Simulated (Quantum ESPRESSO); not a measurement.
**NiSi₂: projected density-of-states run (part 1 of 3)**

System: NiSi₂ (3 atoms in the cell).
Method: Kohn-Sham DFT of a periodic cell, BLYP with D2, PseudoDojo 0.5 SR PBE stringent, spin-polarised (Quantum ESPRESSO 7.5).

The structure derives from an entry of the Crystallography Open Database.

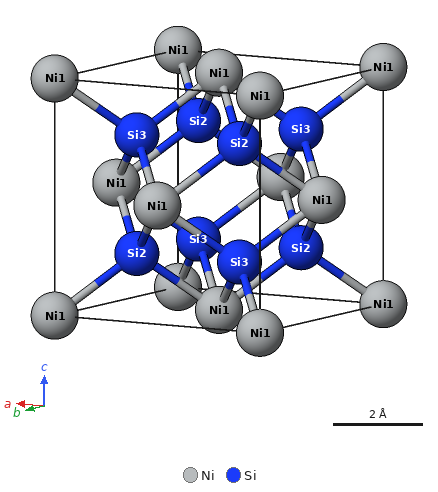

Fig. 1: The structure (ball-and-stick view of the cell 4 times as large as that of the calculation, set on its symmetry axes, seen at an oblique angle; atoms are numbered from 1 in the order of the input). Near neighbours in the crystal (not all of them lie inside the picture): Ni has 8 Si at 2.34 Å; Si has 4 Ni at 2.34 Å.

## Results in brief

| quantity | value |
| --- | --- |
| outcome | converged |
| space group (tolerance 0.01 Å) | Fm-3m (225) |
| electrons treated | 26 |
| free energy | −4830.0838 eV |
| Fermi energy | 13.981 eV |
| gap on the k-point mesh | none (metallic) |
| net moment of the cell | 0.00 μB |
| integrated absolute moment | 0.00 μB |
| pressure | 5.15 GPa |
| largest force (length of the vector) | under 0.001 eV/Å |
| hardware | 1 thread of Intel Xeon (Emerald Rapids), 16 GiB of memory available, shared host |
| wall time | 4.5 min |
| peak memory | 0.42 GiB |

Also noted for this run: potentials made for another functional; elf/kin + US not fully implemented. Points of doubt noted for this run: potentials made for another functional. The cell is under a pressure of 5.1 GPa at this level, so it is not at its volume of zero pressure.

## Input
```
&CONTROL
  calculation = 'scf'
  prefix = 'pwscf'
  outdir = './tmp'
  pseudo_dir = './pseudo'
  tprnfor = .true.
  tstress = .true.
  disk_io = 'low'
/
&SYSTEM
  space_group = 225
  A = 5.406
  nat = 2
  ntyp = 2
  ecutwfc = 104
  nbnd = 23
  input_dft = 'blyp'
  occupations = 'smearing'
  smearing = 'gaussian'
  degauss = 0.00367493
  nspin = 2
  starting_magnetization(1) = 0.0556
  starting_magnetization(2) = 0
  vdw_corr = 'grimme-d2'
/
&ELECTRONS
  conv_thr = 6d-10
  electron_maxstep = 120
  mixing_beta = 0.3
/
ATOMIC_SPECIES
Ni    58.6934 Ni.upf
Si    28.0850 Si.upf
ATOMIC_POSITIONS crystal_sg
Ni     0.0000000000    0.0000000000    0.0000000000
Si     0.2500000000    0.2500000000    0.7500000000
K_POINTS automatic
9 9 9 0 0 0
```

## File pp_density.in
```
&INPUTPP
  prefix = 'pwscf'
  outdir = './tmp'
  filplot = 'density.dat'
  plot_num = 0
/
&PLOT
  nfile = 1
  filepp(1) = 'density.dat'
  iflag = 3
  output_format = 6
  fileout = 'density.cube'
/
```

## File pp_potential.in
```
&INPUTPP
  prefix = 'pwscf'
  outdir = './tmp'
  filplot = 'potential.dat'
  plot_num = 11
/
&PLOT
  nfile = 1
  filepp(1) = 'potential.dat'
  iflag = 3
  output_format = 6
  fileout = 'potential.cube'
/
```

## File pp_spin.in
```
&INPUTPP
  prefix = 'pwscf'
  outdir = './tmp'
  filplot = 'spin.dat'
  plot_num = 6
/
&PLOT
  nfile = 1
  filepp(1) = 'spin.dat'
  iflag = 3
  output_format = 6
  fileout = 'spin.cube'
/
```

## File pp_elf.in
```
&INPUTPP
  prefix = 'pwscf'
  outdir = './tmp'
  filplot = 'elf.dat'
  plot_num = 8
/
&PLOT
  nfile = 1
  filepp(1) = 'elf.dat'
  iflag = 3
  output_format = 6
  fileout = 'elf.cube'
/
```

## File nscf.in
```
&CONTROL
  calculation = 'nscf'
  prefix = 'pwscf'
  outdir = './tmp'
  pseudo_dir = './pseudo'
  disk_io = 'low'
/
&SYSTEM
  space_group = 225
  A = 5.406
  nat = 2
  ntyp = 2
  ecutwfc = 104
  nbnd = 23
  input_dft = 'blyp'
  occupations = 'tetrahedra_opt'
  nspin = 2
  starting_magnetization(1) = 0.0556
  starting_magnetization(2) = 0
  vdw_corr = 'grimme-d2'
/
&ELECTRONS
  conv_thr = 1d-08
  electron_maxstep = 120
  mixing_beta = 0.3
/
ATOMIC_SPECIES
Ni    58.6934 Ni.upf
Si    28.0850 Si.upf
ATOMIC_POSITIONS crystal_sg
Ni     0.0000000000    0.0000000000    0.0000000000
Si     0.2500000000    0.2500000000    0.7500000000
K_POINTS automatic
14 14 14 0 0 0
```

## File projwfc.in
```
&PROJWFC
  prefix = 'pwscf'
  outdir = './tmp'
  filpdos = 'p'
  Emin = -1
  Emax = 24
  DeltaE = 0.05
/
```

Run as:
```bash
OMP_NUM_THREADS=1 pw.x -in pw.in > pw.out
OMP_NUM_THREADS=1 pp.x -in pp_density.in > pp_density.out
OMP_NUM_THREADS=1 pp.x -in pp_potential.in > pp_potential.out
OMP_NUM_THREADS=1 pp.x -in pp_spin.in > pp_spin.out
OMP_NUM_THREADS=1 pp.x -in pp_elf.in > pp_elf.out
OMP_NUM_THREADS=1 pw.x -in nscf.in > nscf.out
OMP_NUM_THREADS=1 projwfc.x -in projwfc.in > projwfc.out
```

## The program's output
```
This program is part of the open-source Quantum ESPRESSO suite
     for quantum simulation of materials; please cite
         "P. Giannozzi et al., J. Phys.:Condens. Matter 21 395502 (2009);
         "P. Giannozzi et al., J. Phys.:Condens. Matter 29 465901 (2017);
         "P. Giannozzi et al., J. Chem. Phys. 152 154105 (2020);
          URL
     in publications or presentations arising from this work. More details at

     IMPORTANT: XC functional enforced from input :
     Exchange-correlation= BLYP
                           (   1   3   1   3   0   0   0)
     Any further DFT definition will be discarded
     Please, verify this is what you really want

     Subspace diagonalization in iterative solution of the eigenvalue problem:
     a serial algorithm will be used

     G-vector sticks info
     --------------------
     sticks:   dense  smooth     PW     G-vecs:    dense   smooth      PW
     Sum        1507    1507    433                38301    38301    5961

     Using Slab Decomposition

     bravais-lattice index     =            2
     lattice parameter (alat)  =      10.2159  a.u.
     unit-cell volume          =     266.5414 (a.u.)^3
     number of atoms/cell      =            3
     number of atomic types    =            2
     number of electrons       =        26.00
     number of Kohn-Sham states=           23
     kinetic-energy cutoff     =     104.0000  Ry
     charge density cutoff     =     416.0000  Ry
     scf convergence threshold =      6.0E-10
     mixing beta               =       0.3000
     number of iterations used =            8  plain     mixing
     Exchange-correlation= BLYP
                           (   1   3   1   3   0   0   0)

     celldm(1)=  10.215859  celldm(2)=   0.000000  celldm(3)=   0.000000
     celldm(4)=   0.000000  celldm(5)=   0.000000  celldm(6)=   0.000000

     crystal axes: (cart. coord. in units of alat)
               a(1) = (  -0.500000   0.000000   0.500000 )
               a(2) = (   0.000000   0.500000   0.500000 )
               a(3) = (  -0.500000   0.500000   0.000000 )

     reciprocal axes: (cart. coord. in units 2 pi/alat)
               b(1) = ( -1.000000 -1.000000  1.000000 )
               b(2) = (  1.000000  1.000000  1.000000 )
               b(3) = ( -1.000000  1.000000 -1.000000 )

     PseudoPot. # 1 for Ni read from file:
     Ni.upf
     Pseudo is Norm-conserving + core correction, Zval = 18.0
     Generated using ONCVPSP code by D. R. Hamann
     Using radial grid of 1372 points,  6 beta functions with:
                l(1) =   0
                l(2) =   0
                l(3) =   1
                l(4) =   1
                l(5) =   2
                l(6) =   2

     PseudoPot. # 2 for Si read from file:
     Si.upf
     Pseudo is Norm-conserving + core correction, Zval =  4.0
     Generated using ONCVPSP code by D. R. Hamann
     Using radial grid of 1510 points,  6 beta functions with:
                l(1) =   0
                l(2) =   0
                l(3) =   1
                l(4) =   1
                l(5) =   2
                l(6) =   2

     atomic species   valence    mass     pseudopotential
     Ni               18.00    58.69340     Ni( 1.00)
     Si                4.00    28.08500     Si( 1.00)

     Starting magnetic structure
     atomic species   magnetization
     Ni              0.056
     Si              0.000

     48 Sym. Ops., with inversion, found

   Cartesian axes

     site n.     atom                  positions (alat units)
         1        Ni     tau(   1) = (   0.0000000   0.0000000   0.0000000  )
         2        Si     tau(   2) = (  -0.7500000   0.7500000   0.7500000  )
         3        Si     tau(   3) = (  -0.2500000   0.2500000   0.2500000  )

     -------------------------------------------------
     Parameters for Dispersion (Grimme-D2) Correction:
     -------------------------------------------------
       atom      VdW radius       C_6

        Ni         2.952        374.666
        Si         3.243        320.200

     number of k points=    35  Gaussian smearing, width (Ry)=  0.0037
                       cart. coord. in units 2pi/alat
        k(    1) = (   0.0000000   0.0000000   0.0000000), wk =   0.0013717
        k(    2) = (  -0.1111111   0.1111111  -0.1111111), wk =   0.0109739
        k(    3) = (  -0.2222222   0.2222222  -0.2222222), wk =   0.0109739
        k(    4) = (  -0.3333333   0.3333333  -0.3333333), wk =   0.0109739
        k(    5) = (  -0.4444444   0.4444444  -0.4444444), wk =   0.0109739
        k(    6) = (   0.0000000   0.2222222   0.0000000), wk =   0.0082305
        k(    7) = (  -0.1111111   0.3333333  -0.1111111), wk =   0.0329218
        k(    8) = (  -0.2222222   0.4444444  -0.2222222), wk =   0.0329218
        k(    9) = (  -0.3333333   0.5555556  -0.3333333), wk =   0.0329218
        k(   10) = (   0.5555556  -0.3333333   0.5555556), wk =   0.0329218
        k(   11) = (   0.4444444  -0.2222222   0.4444444), wk =   0.0329218
        k(   12) = (   0.3333333  -0.1111111   0.3333333), wk =   0.0329218
        k(   13) = (   0.2222222  -0.0000000   0.2222222), wk =   0.0164609
        k(   14) = (   0.0000000   0.4444444   0.0000000), wk =   0.0082305
        k(   15) = (  -0.1111111   0.5555556  -0.1111111), wk =   0.0329218
        k(   16) = (  -0.2222222   0.6666667  -0.2222222), wk =   0.0329218
        k(   17) = (   0.6666667  -0.2222222   0.6666667), wk =   0.0329218
        k(   18) = (   0.5555556  -0.1111111   0.5555556), wk =   0.0329218
        k(   19) = (   0.4444444   0.0000000   0.4444444), wk =   0.0164609
        k(   20) = (   0.0000000   0.6666667   0.0000000), wk =   0.0082305
        k(   21) = (  -0.1111111   0.7777778  -0.1111111), wk =   0.0329218
        k(   22) = (   0.7777778  -0.1111111   0.7777778), wk =   0.0329218
        k(   23) = (   0.6666667  -0.0000000   0.6666667), wk =   0.0164609
        k(   24) = (   0.0000000   0.8888889   0.0000000), wk =   0.0082305
        k(   25) = (   0.8888889   0.0000000   0.8888889), wk =   0.0164609
        k(   26) = (  -0.2222222   0.4444444   0.0000000), wk =   0.0329218
        k(   27) = (  -0.3333333   0.5555556  -0.1111111), wk =   0.0658436
        k(   28) = (   0.5555556  -0.3333333   0.7777778), wk =   0.0658436
        k(   29) = (  -0.2222222   0.6666667   0.0000000), wk =   0.0329218
        k(   30) = (   0.6666667  -0.2222222   0.8888889), wk =   0.0658436
        k(   31) = (   0.5555556  -0.1111111   0.7777778), wk =   0.0658436
        k(   32) = (   0.4444444   0.0000000   0.6666667), wk =   0.0329218
        k(   33) = (   0.7777778  -0.1111111   1.0000000), wk =   0.0329218
        k(   34) = (   0.6666667  -0.0000000   0.8888889), wk =   0.0329218
        k(   35) = (   0.5555556  -0.1111111   1.0000000), wk =   0.0329218

     Dense  grid:    38301 G-vectors     FFT dimensions: (  48,  48,  48)

     Generating pointlists ...
     new r_m :   0.1786 (alat units)  1.8247 (a.u.) for type    1
     new r_m :   0.1786 (alat units)  1.8247 (a.u.) for type    2

     Initial potential from superposition of free atoms

     starting charge      25.9986, renormalised to      26.0000
     Starting wfcs are   18 randomized atomic wfcs +    5 random wfcs

     Self-consistent Calculation

     iteration #  1     ecut=   104.00 Ry     beta= 0.30
     Davidson diagonalization with overlap
     ethr =  1.00E-02,  avg # of iterations =  5.4

     total energy              =    -354.91355856 Ry
     estimated scf accuracy    <       0.37111200 Ry

     total magnetization       =     0.14 Bohr mag/cell
     absolute magnetization    =     0.23 Bohr mag/cell

     iteration #  2     ecut=   104.00 Ry     beta= 0.30
     Davidson diagonalization with overlap
     ethr =  1.43E-03,  avg # of iterations =  2.2

     total energy              =    -354.95830112 Ry
     estimated scf accuracy    <       0.39445591 Ry

     total magnetization       =     0.13 Bohr mag/cell
     absolute magnetization    =     0.32 Bohr mag/cell

     iteration #  3     ecut=   104.00 Ry     beta= 0.30
     Davidson diagonalization with overlap
     ethr =  1.43E-03,  avg # of iterations =  1.0

     total energy              =    -354.99772338 Ry
     estimated scf accuracy    <       0.03625949 Ry

     total magnetization       =     0.12 Bohr mag/cell
     absolute magnetization    =     0.23 Bohr mag/cell

     iteration #  4     ecut=   104.00 Ry     beta= 0.30
     Davidson diagonalization with overlap
     ethr =  1.39E-04,  avg # of iterations =  2.7

     total energy              =    -355.00472802 Ry
     estimated scf accuracy    <       0.00655324 Ry

     total magnetization       =     0.04 Bohr mag/cell
     absolute magnetization    =     0.11 Bohr mag/cell

     iteration #  5     ecut=   104.00 Ry     beta= 0.30
     Davidson diagonalization with overlap
     ethr =  2.52E-05,  avg # of iterations =  2.4

     total energy              =    -355.00420360 Ry
     estimated scf accuracy    <       0.00493687 Ry

     total magnetization       =     0.03 Bohr mag/cell
     absolute magnetization    =     0.11 Bohr mag/cell

     iteration #  6     ecut=   104.00 Ry     beta= 0.30
     Davidson diagonalization with overlap
     ethr =  1.90E-05,  avg # of iterations =  2.0

     total energy              =    -355.00467270 Ry
     estimated scf accuracy    <       0.00279186 Ry

     total magnetization       =     0.00 Bohr mag/cell
     absolute magnetization    =     0.03 Bohr mag/cell

     iteration #  7     ecut=   104.00 Ry     beta= 0.30
     Davidson diagonalization with overlap
     ethr =  1.07E-05,  avg # of iterations =  1.1

     total energy              =    -355.00446597 Ry
     estimated scf accuracy    <       0.00064121 Ry

     total magnetization       =    -0.00 Bohr mag/cell
     absolute magnetization    =     0.02 Bohr mag/cell

     iteration #  8     ecut=   104.00 Ry     beta= 0.30
     Davidson diagonalization with overlap
     ethr =  2.47E-06,  avg # of iterations =  3.0

     total energy              =    -355.00461021 Ry
     estimated scf accuracy    <       0.00007276 Ry

     total magnetization       =     0.00 Bohr mag/cell
     absolute magnetization    =     0.01 Bohr mag/cell

     iteration #  9     ecut=   104.00 Ry     beta= 0.30
     Davidson diagonalization with overlap
     ethr =  2.80E-07,  avg # of iterations =  1.1

     total energy              =    -355.00461048 Ry
     estimated scf accuracy    <       0.00001601 Ry

     total magnetization       =     0.00 Bohr mag/cell
     absolute magnetization    =     0.00 Bohr mag/cell

     iteration # 10     ecut=   104.00 Ry     beta= 0.30
     Davidson diagonalization with overlap
     ethr =  6.16E-08,  avg # of iterations =  2.0

     total energy              =    -355.00461269 Ry
     estimated scf accuracy    <       0.00000295 Ry

     total magnetization       =    -0.00 Bohr mag/cell
     absolute magnetization    =     0.00 Bohr mag/cell

     iteration # 11     ecut=   104.00 Ry     beta= 0.30
     Davidson diagonalization with overlap
     ethr =  1.14E-08,  avg # of iterations =  1.6

     total energy              =    -355.00461311 Ry
     estimated scf accuracy    <       0.00000001 Ry

     total magnetization       =    -0.00 Bohr mag/cell
     absolute magnetization    =     0.00 Bohr mag/cell

     iteration # 12     ecut=   104.00 Ry     beta= 0.30
     Davidson diagonalization with overlap
     ethr =  4.62E-11,  avg # of iterations =  3.7

     total energy              =    -355.00461312 Ry
     estimated scf accuracy    <       0.00000001 Ry

     total magnetization       =    -0.00 Bohr mag/cell
     absolute magnetization    =     0.00 Bohr mag/cell

     iteration # 13     ecut=   104.00 Ry     beta= 0.30
     Davidson diagonalization with overlap
     ethr =  4.62E-11,  avg # of iterations =  2.0

     total energy              =    -355.00461312 Ry
     estimated scf accuracy    <          3.9E-09 Ry

     total magnetization       =    -0.00 Bohr mag/cell
     absolute magnetization    =     0.00 Bohr mag/cell

     iteration # 14     ecut=   104.00 Ry     beta= 0.30
     Davidson diagonalization with overlap
     ethr =  1.49E-11,  avg # of iterations =  2.0

     Magnetic moment per site  (integrated on atomic sphere of radius R)
     atom   1 (R=0.179)  charge= 16.6151  magn= -0.0000
     atom   2 (R=0.179)  charge=  1.7841  magn=  0.0000
     atom   3 (R=0.179)  charge=  1.7841  magn=  0.0000

     End of self-consistent calculation

 ------ SPIN UP ------------

          k = 0.0000 0.0000 0.0000 (  4693 PWs)   bands (ev):

   -90.8249 -51.1779 -51.1779 -51.1779   0.0931   8.6777   8.6777   8.6777
    10.3939  10.3939  13.4772  15.6556  15.6556  15.6556  16.2335  16.2335
    16.2335  18.7218  18.7218  18.7218  20.9344  20.9344  23.3000

          k =-0.1111 0.1111-0.1111 (  4792 PWs)   bands (ev):

   -90.8249 -51.1780 -51.1779 -51.1779   0.2756   8.3083   8.7361   8.7361
    10.3629  10.3629  13.1713  14.4842  14.9239  14.9239  16.8651  16.8651
    17.7947  18.2892  18.2892  18.5216  22.0495  22.0495  24.1084
```
